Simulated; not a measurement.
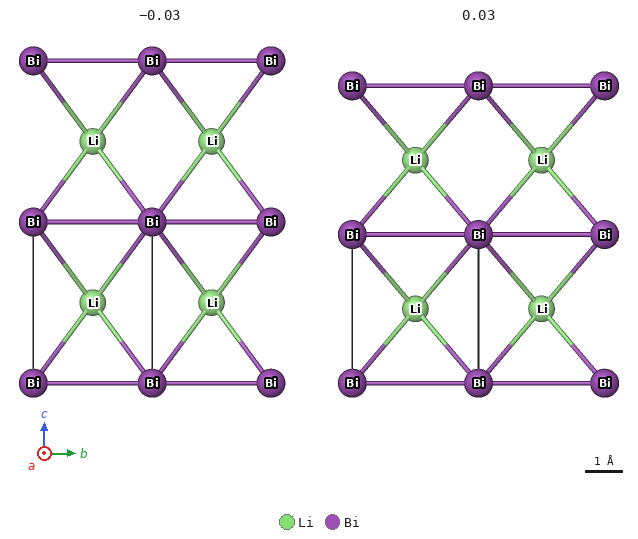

Solid LiBi (set up in P4/mmm), under biaxial strain in the a–b plane (c relaxed, atoms fixed by symmetry), with energies (extrapolated to zero smearing) counted from the relaxed crystal, which is the row at zero. The picture shows the first and the last member. The picture is a ball-and-stick view of the cell of the calculation, repeated 1 × 2 × 2 with one cell outlined, seen along the a axis.

Computed with an electronic-structure code: DFT PBE, scalar-relativistic, plane waves, PAW. (plane-wave cutoff 420 eV; k-point mesh 12 × 12 × 10; occupations gaussian; smearing width 0.1 eV; no spin polarisation; force threshold 0.008 eV/Å)

| strain | energy (meV/atom) | a (Å) | c (Å) |
| --- | --- | --- | --- |
| −0.03 | 13.07 | 3.248 | 4.407 |
| −0.02 | 5.42 | 3.282 | 4.371 |
| −0.01 | 1.03 | 3.315 | 4.342 |
| 0.0 | 0.00 | 3.349 | 4.306 |
| 0.01 | 0.71 | 3.382 | 4.223 |
| 0.02 | ? | ? | ? |
| 0.03 | 3.27 | 3.449 | 4.066 |

**Estimate the missing row from the others, and compare with the calculation.**

A parabola through three neighbouring rows (0.0, 0.01, 0.03) gives, with Lagrange weights, (−0.3333)(0.00) + (1.0000)(0.71) + (0.3333)(3.27) = 1.80 meV/atom. The calculation gives 1.49 meV/atom (a = 3.416 Å, c = 4.133 Å). The estimate is 0.31 meV/atom too high. From the first member to the last: Bi–Bi 3.248 → 3.449 Å, Bi–Li 3.183 → 3.175 Å.

The whole series:

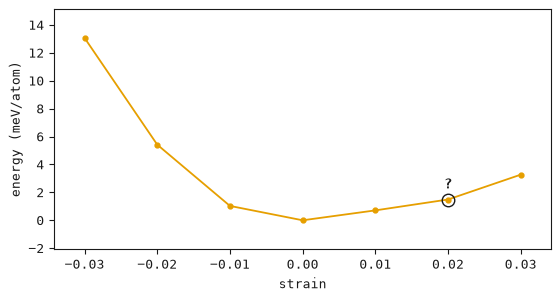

Wall time of the runs with 2 atoms in the input, where recorded: PBE single point, 8.4 s; PBE cell relaxation (6 runs), 9.2 to 18 s each. They ran on one thread (processor not recorded). Each time covers all that its run computed. The program was a development build.
